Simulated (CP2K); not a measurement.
# CuI: 6 runs along one coordinate

System: CuI (F-43m, 2 atoms in the cell).
Method: Kohn-Sham DFT of a periodic cell, PBEsol, GTH-PBE with UZH-TZVP basis, no spin polarisation (CP2K 2026.2).

The 6 runs differ only in the geometry, by an even scaling of the cell at fixed fractional positions. The structure derives from an entry of the Crystallography Open Database.

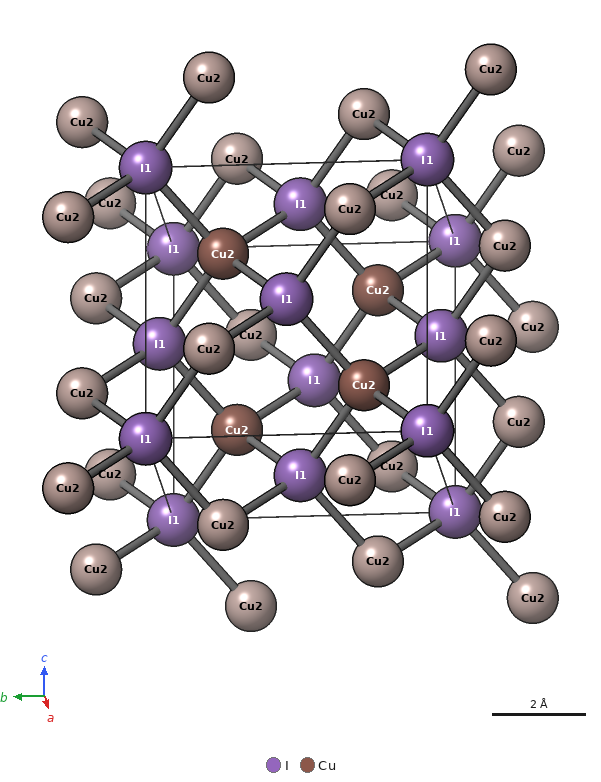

Figure 1. The structure of run 4 (ball-and-stick view of the cell 4 times as large as that of the calculation, set on its symmetry axes, seen at an oblique angle; neighbours outside the cell are drawn fainter; atoms are numbered from 1 in the order of the input).

**Input of run 4**
```
&GLOBAL
  PROJECT cui_eos
  RUN_TYPE ENERGY_FORCE
  PRINT_LEVEL LOW
&END GLOBAL
&FORCE_EVAL
  METHOD QS
  STRESS_TENSOR ANALYTICAL
  &DFT
    BASIS_SET_FILE_NAME BASIS_MOLOPT_UZH
    POTENTIAL_FILE_NAME POTENTIAL_UZH
    WFN_RESTART_FILE_NAME previous-RESTART.kp
    &MGRID
      CUTOFF 450
      REL_CUTOFF 60
      NGRIDS 4
    &END MGRID
    &QS
      METHOD GPW
      EPS_DEFAULT 1.0E-10
    &END QS
    &KPOINTS
      SCHEME MONKHORST-PACK 8 8 8
      GAMMA_CENTERED T
      SYMMETRY T
      SYMMETRY_BACKEND SPGLIB
    &END KPOINTS
    &SCF
      SCF_GUESS RESTART
      EPS_SCF 1.0E-6
      MAX_SCF 100
      ADDED_MOS 13
      CHOLESKY OFF
      EPS_EIGVAL 1.0E-7
      &DIAGONALIZATION ON
        ALGORITHM STANDARD
      &END DIAGONALIZATION
      &MIXING ON
        METHOD BROYDEN_MIXING
        ALPHA 0.4
        BETA 1.5
        NBUFFER 8
      &END MIXING
      &SMEAR ON
        METHOD FERMI_DIRAC
        ELECTRONIC_TEMPERATURE [K] 1160.452
      &END SMEAR
    &END SCF
    &XC
      &XC_FUNCTIONAL
        &GGA_X_PBE_SOL
        &END GGA_X_PBE_SOL
        &GGA_C_PBE_SOL
        &END GGA_C_PBE_SOL
      &END XC_FUNCTIONAL
    &END XC
    &PRINT
      &KPOINTS ON
      &END KPOINTS
      &MULLIKEN ON
      &END MULLIKEN
      &MO ON
        ENERGIES T
        OCCUPATION_NUMBERS T
        &EACH
          QS_SCF 0
        &END EACH
        ADD_LAST NUMERIC
      &END MO
    &END PRINT
  &END DFT
  &SUBSYS
    &CELL
      A 4.3155812180 0.0000000000 0.0000000000
      B 2.1577906090 3.7374029669 0.0000000000
      C 2.1577906090 1.2458009889 3.5236573092
      PERIODIC XYZ
    &END CELL
    &COORD
      SCALED
      I   0.0000000000 0.0000000000 0.0000000000
      Cu  0.7500000000 0.7500000000 0.7500000000
    &END COORD
    &KIND I
      BASIS_SET TZVP-MOLOPT-PBE-GTH-q7
      POTENTIAL GTH-PBE-q7
    &END KIND
    &KIND Cu
      BASIS_SET TZVP-MOLOPT-PBE-GTH-q11
      POTENTIAL GTH-PBE-q11
    &END KIND
    &PRINT
      &ATOMIC_COORDINATES ON
      &END ATOMIC_COORDINATES
      &CELL ON
      &END CELL
      &SYMMETRY ON
      &END SYMMETRY
    &END PRINT
  &END SUBSYS
  &PRINT
    &FORCES ON
    &END FORCES
    &STRESS_TENSOR ON
    &END STRESS_TENSOR
  &END PRINT
&END FORCE_EVAL
```

Command:
```bash
OMP_NUM_THREADS=2 cp2k.psmp -i cui_eos.inp -o cui_eos.out
```

Lattice vectors (Å) and fractional positions of run 4:
```
   4.315581    0.000000    0.000000
   2.157791    3.737403    0.000000
   2.157791    1.245801    3.523657
I   0.000000  0.000000  0.000000
Cu  0.750000  0.750000  0.750000
```

Run 2 differs from it as follows:
```diff
-      A 4.3155812180 0.0000000000 0.0000000000
-      B 2.1577906090 3.7374029669 0.0000000000
-      C 2.1577906090 1.2458009889 3.5236573092
+      A 4.2292463329 0.0000000000 0.0000000000
+      B 2.1146231665 3.6626347632 0.0000000000
+      C 2.1146231665 1.2208782544 3.4531651708
```

**Results, with one run withheld**

| run | volume per atom (Å³) | free energy per atom, from the lowest run given (meV) | pressure (GPa) | gap on the mesh (eV) |
| --- | --- | --- | --- | --- |
| 1 | 26.188 | 1.99 | 1.44 | 0.99 |
| 2 | 26.745 | ? | ? | ? |
| 3 | 27.302 | 0.00 | −0.72 | 0.86 |
| 4 | 28.417 | 11.00 | −2.37 | 0.75 |
| 5 | 28.974 | 20.45 | −3.05 | 0.70 |
| 6 | 29.531 | 32.10 | −3.64 | 0.65 |

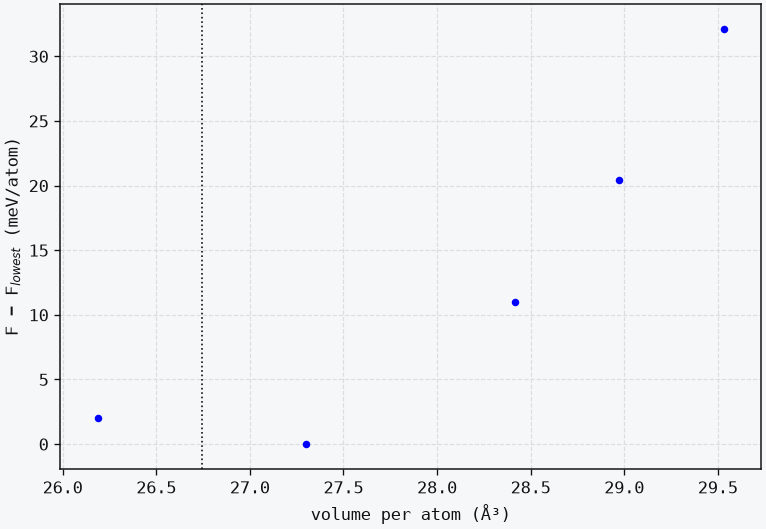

Figure 2. Free energy per atom of the runs given; the dotted line marks run 2.

Estimate the energy of run 2 from the others.

A cubic polynomial in V^(−2/3) (the Birch–Murnaghan form), fitted to the 5 runs given, misses them by under 0.01 meV per atom. With x = V^(−2/3) − 0.10835 Å⁻², it reads F = 6.0056 − 4498.6 x + 7.1612e+05 x² + 3.5048e+06 x³ (meV per atom). At run 2 it gives −0.84 meV per atom, and the run itself gives −1.02. The slope of the fit gives a pressure −dF/dV of 0.26 GPa there, and the run prints 0.31 GPa. The fit has its minimum at 26.887 Å³ per atom, where V d²F/dV² gives 49.2 GPa: the bulk modulus at this level, since symmetry fixes the shape and the positions. The gap on the mesh goes, without turning, from 0.99 eV in run 1 to 0.65 eV in run 6; run 2 has 0.92 eV. These are gaps of this functional on this mesh, which can miss the band edges; they aren't the measured gap.

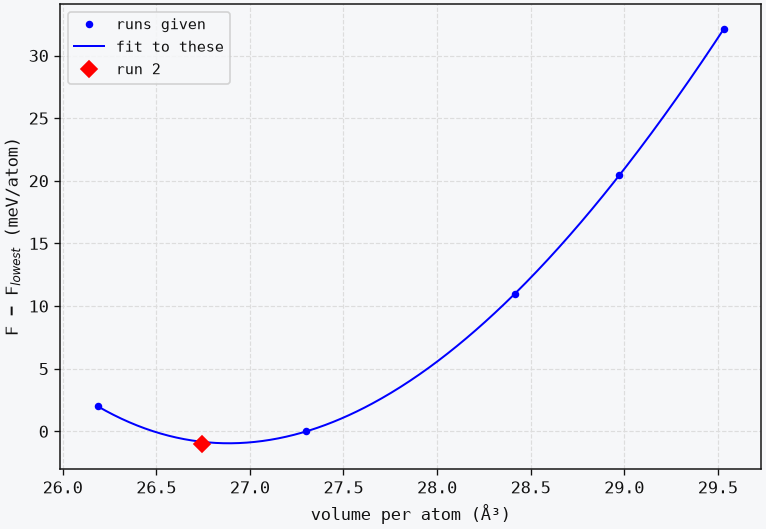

Figure 3. The fit and the withheld run.

**Some lines of the output (run 2)**
```
[...]
 CELL| Volume [angstrom^3]:                                            53.490166
 CELL_REF| Volume [angstrom^3]:                                        53.490166
                        Smear method:                                FERMI_DIRAC
  Step     Update method      Time    Convergence         Total energy    Change
  Fermi energy:                                                 0.16915546207424
  Total energy:                                               -59.11782011084424
  Total energy (extrapolated to T->0):                        -59.11781728314036
 MO| E(Fermi):            0.169155 a.u.          4.602954 eV
```

Cost: 6 timed runs behind this (PBEsol single point; inputs of 2 atoms) took 22 to 24 s of wall time each (median 22 s), on 2 threads of Arm Neoverse V2. The hosts were shared, so the times are rough.
